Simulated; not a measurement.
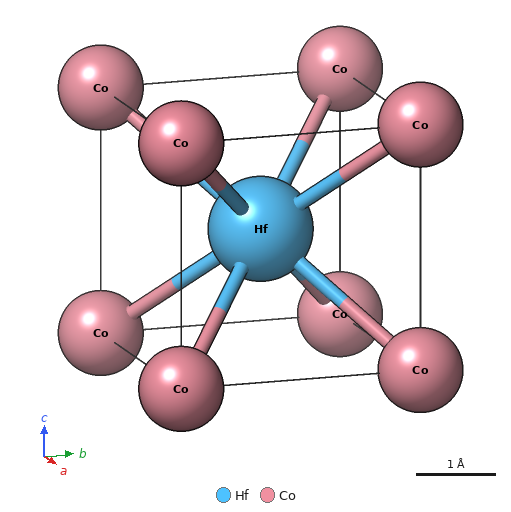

View slightly off an axis, drawn as a ball-and-stick model. Atoms at the boundary of the conventional unit cell (the box) are drawn once for each face, edge or corner they touch. Cell: a = 3.20 Å, b = 3.20 Å, c = 3.20 Å, α = 90.00°, β = 90.00°, γ = 90.00°.

The picture shows a structure as deposited in the Crystallography Open Database, scaled to 103.6 % of the listed volume; the geometry isn't optimised. The program was used for an electronic-structure calculation on it.

> What structure is drawn here?

Composition: HfCo. Space group: Pm-3m (No. 221). Lattice: primitive cubic. Among the common structure types it is caesium chloride (CsCl, B2) type. Atoms per cell: 2 (1 Hf, 1 Co). Hf is coordinated by eight Co in a cubic arrangement at about 2.8 Å. Co is coordinated by eight Hf in a cubic arrangement at about 2.8 Å. Some metal-metal contacts may not be counted. The bonds build a three-dimensional framework.

Calculation details: DFT, PAW plane waves, r2SCAN+U, spin-orbit; plane waves up to 500 eV, k-points about 0.35 Å⁻¹ apart, Fermi-Dirac smearing of 0.1 eV, U_eff = 5.86 eV on Co d, spinor wavefunctions.

> Which atoms carry magnetic moments in this run, and how do they order?

The state reached is ferrimagnetic. Sizes: Hf 0.4 μB and Co 1.7 μB; net moment 2.1 μB in the run's cell of 4 atoms.

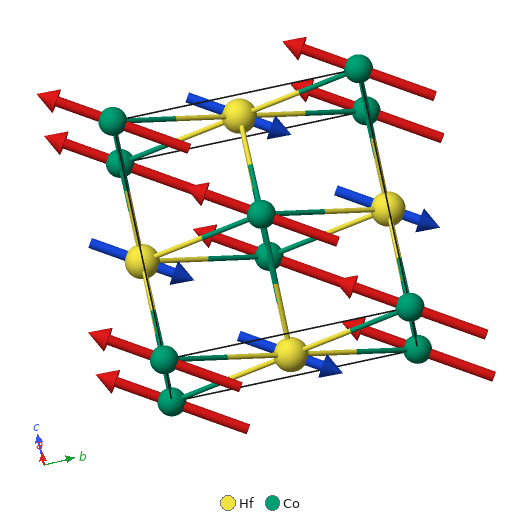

Site moments above 0.25 μB as arrows, small induced ones on non-metal atoms left out (red along the largest or up, blue against, purple across). The run's cell of 4 atoms is drawn in a reduced setting, so axes and origin can differ from the first picture.

> Predict the gap.

No gap: in this calculation bands cross the Fermi level.

> How charged are the atoms, by the Bader scheme?

Hf +1.27 e; Co -1.27 e.

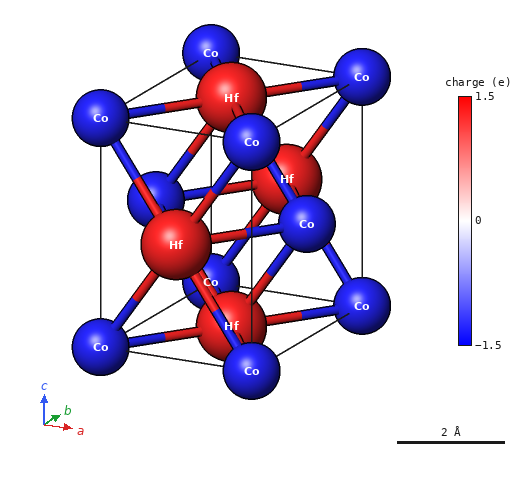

The atoms coloured by those charges. The run's cell of 4 atoms is drawn in a reduced setting, so axes and origin can differ from the first picture.

> Has the structure come to rest?

No. All forces vanish to within 0.01 eV/Å. The pressure is 7.7 GPa, so the cell would expand.

The run behind this (4 atoms in its input) took 2.2 min of wall time on 2 threads (processor not recorded). The program was a development build.
